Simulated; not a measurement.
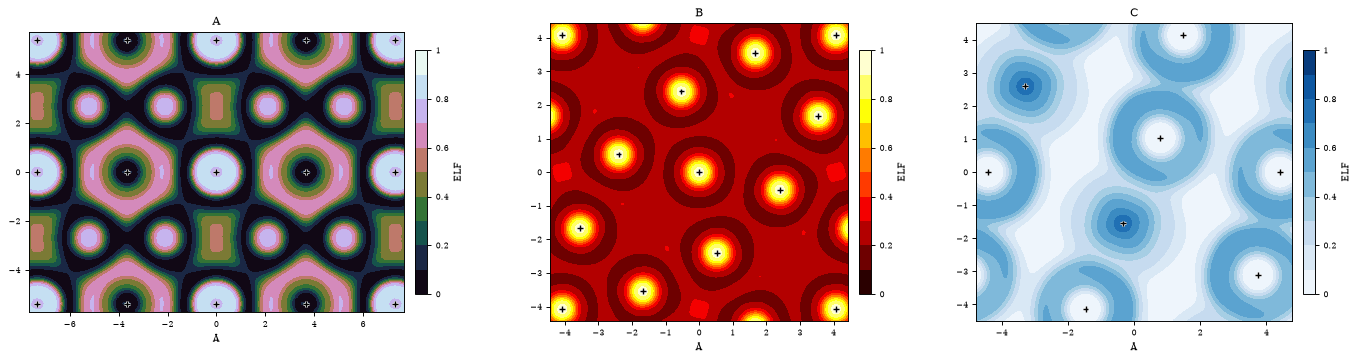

The electron localisation function of 3 systems, each on a plane through atoms (crosses mark nuclei in the plane).

Level of theory: DFT PBEsol, scalar-relativistic, plane waves, PAW.

System 1: BaCu13, the (110) plane of the calculation cell. Space group Fm-3c; a cell that goes back to a database of computed crystals (as listed there, or changed since), not necessarily the ambient phase; computed without spin polarisation.

```xyz
28
Lattice="0.0000 5.7644 5.7644 5.7644 0.0000 5.7644 5.7644 5.7644 0.0000" Properties=species:S:1:pos:R:3 pbc="T T T"
Ba    2.8822    2.8822    2.8822
Ba    8.6466    8.6466    8.6466
Cu    5.7644    5.7644    5.7644
Cu    0.0000    0.0000    0.0000
Cu    5.7644    7.8334    7.0897
Cu    4.4391    2.0690    5.7644
Cu    7.0897    2.0690    5.7644
Cu    9.4597    5.7644    7.0897
Cu    2.0690    5.7644    7.0897
Cu    5.7644    7.0897    9.4597
Cu    5.7644    4.4391    2.0690
Cu    3.6954    4.4391    5.7644
Cu    7.0897    5.7644    3.6954
Cu    4.4391    5.7644    3.6954
Cu    7.8334    4.4391    5.7644
Cu    7.8334    7.0897    5.7644
Cu    7.0897    5.7644    7.8334
Cu    3.6954    7.0897    5.7644
Cu    4.4391    5.7644    7.8334
Cu    9.4597    5.7644    4.4391
Cu    7.0897    9.4597    5.7644
Cu    5.7644    4.4391    9.4597
Cu    5.7644    7.0897    2.0690
Cu    4.4391    9.4597    5.7644
Cu    2.0690    5.7644    4.4391
Cu    5.7644    7.8334    4.4391
Cu    5.7644    3.6954    7.0897
Cu    5.7644    3.6954    4.4391
```

System 2: Te2Au, the (010) plane of the calculation cell. Space group C2/m.

```
CELL_PARAMETERS angstrom
8.82815 0.00000 0.00287
0.00000 4.15846 0.00000
-5.89359 0.00000 8.28739
ATOMIC_POSITIONS crystal
Te 0.91034 0.00002 0.56049
Te 0.91034 0.99998 0.06049
Te 0.58357 0.99994 0.68594
Te 0.58357 0.00006 0.18594
Te 0.08357 0.50005 0.43595
Te 0.08357 0.49995 0.93595
Te 0.41033 0.49991 0.31049
Te 0.41033 0.50009 0.81049
Au 0.74695 0.50002 0.12321
Au 0.74695 0.49998 0.62321
Au 0.24695 0.00001 0.87322
Au 0.24695 0.99999 0.37322
```

System 3: Ca5Ge3, the (11̄0) plane of the conventional cell. Space group I4/mcm.

```cif
data_structure
_symmetry_space_group_name_H-M 'P 1'
_symmetry_Int_Tables_number 1
_cell_length_a 7.6188
_cell_length_b 7.6188
_cell_length_c 14.6478
_cell_angle_alpha 90.000
_cell_angle_beta 90.000
_cell_angle_gamma 90.000
_cell_volume 850.24
loop_
_atom_site_label
_atom_site_type_symbol
_atom_site_fract_x
_atom_site_fract_y
_atom_site_fract_z
_atom_site_occupancy
Ca1 Ca 0.17785 0.67785 0.14079 1
Ca2 Ca 0.67785 0.17785 0.64079 1
Ca3 Ca 0.32215 0.17785 0.14079 1
Ca4 Ca 0.82215 0.67785 0.64079 1
Ca5 Ca 0.82215 0.32215 0.14079 1
Ca6 Ca 0.32215 0.82215 0.64079 1
Ca7 Ca 0.17785 0.32215 0.64079 1
Ca8 Ca 0.67785 0.82215 0.14079 1
Ca9 Ca 0.17785 0.32215 0.35921 1
Ca10 Ca 0.67785 0.82215 0.85921 1
Ca11 Ca 0.32215 0.82215 0.35921 1
Ca12 Ca 0.82215 0.32215 0.85921 1
Ca13 Ca 0.32215 0.17785 0.85921 1
Ca14 Ca 0.82215 0.67785 0.35921 1
Ca15 Ca 0.67785 0.17785 0.35921 1
Ca16 Ca 0.17785 0.67785 0.85921 1
Ca17 Ca 0.00000 0.00000 0.00000 1
Ca18 Ca 0.50000 0.50000 0.50000 1
Ca19 Ca 0.00000 0.00000 0.50000 1
Ca20 Ca 0.50000 0.50000 0.00000 1
Ge1 Ge 0.00000 0.00000 0.25000 1
Ge2 Ge 0.50000 0.50000 0.75000 1
Ge3 Ge 0.00000 0.00000 0.75000 1
Ge4 Ge 0.50000 0.50000 0.25000 1
Ge5 Ge 0.38195 0.88195 0.00000 1
Ge6 Ge 0.88195 0.38195 0.50000 1
Ge7 Ge 0.11805 0.38195 0.00000 1
Ge8 Ge 0.61805 0.88195 0.50000 1
Ge9 Ge 0.61805 0.11805 0.00000 1
Ge10 Ge 0.11805 0.61805 0.50000 1
Ge11 Ge 0.38195 0.11805 0.50000 1
Ge12 Ge 0.88195 0.61805 0.00000 1
```

Which map belongs to which system?

Panel A is system 3, Ca5Ge3: the plane holds Ca and Ge. Panel B is system 1, BaCu13: the plane holds Cu. Cu–Cu (2.46 Å): the ELF is about 0.20 at the midpoint: no shared electron pair shows on this line. Panel C is system 2, Te2Au: the plane holds Te and Au. Te–Au (2.83 Å): the ELF is about 0.45 at the midpoint and 0.30 at its lowest between the atoms: no localised pair shows between them.

Wall-clock times: PBEsol cell relaxation (28 atoms), 3.4 min; PBEsol single point (2 runs, 12 to 16 atoms), 3.6 to 5.4 min each. They ran on 8 threads of Arm Neoverse V1. Launch command: `dft run input.yaml --threads 8 --pin off --max-ram 22528MiB --backend cpu --events-out ev --progress --plain --runs-dir out`. The times give a sense of scale, and aren't a controlled comparison. The hosts were shared, so the times are rough. The program was a development build.
